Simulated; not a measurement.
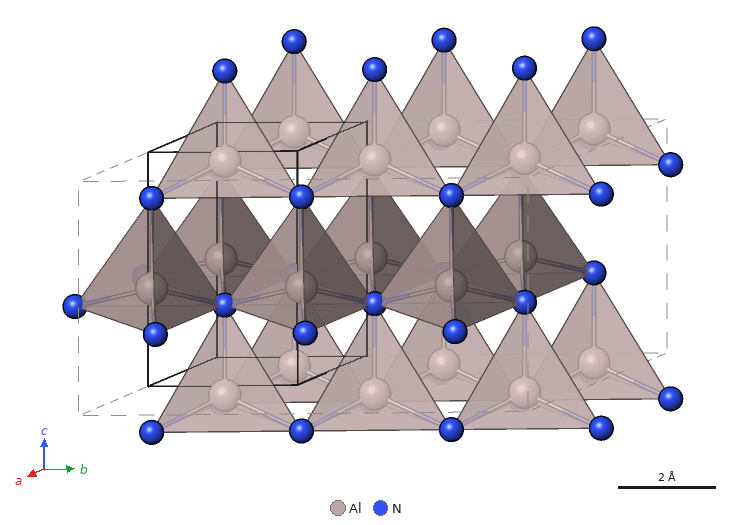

View from a general direction, drawn as a polyhedral model. The conventional unit cell (solid box) is repeated to 2×3×1 cells. A few atoms beyond the faces are included.

The stoichiometry is AlN. The structure has P6_3mc (No. 186) symmetry and a primitive hexagonal lattice. The structure is of the kind named wurtzite. There are 4 atoms in the cell: 2 Al, 2 N. The polyhedra are AlN4 tetrahedra; they share corners. The coordination shell of Al holds four N in a tetrahedral arrangement at about 1.9 Å. Each N has four Al in a tetrahedral arrangement at about 1.9 Å. The bonds build a three-dimensional framework.

The structure was taken from a structure based on an entry of the Crystallography Open Database. Earlier steps of the study may have refined or changed the cell and positions. It was run through an electronic-structure code as a DFT input.

At this level of theory the cell isn't at rest (compressed, at 4 GPa), so its distances can differ from those at equilibrium, the more so the softer the solid.

Time and hardware: a run of the PBE single point behind this (4 atoms in its input) took 0.72 s on 2 threads of Arm Neoverse V1, with a peak memory of 0.27 GiB. Command: `dft run input.yaml --threads 2 --pin off --max-ram 6144MiB --backend cpu --events-out ev --progress --plain --runs-dir out`. The host was shared, and the program was a development build.
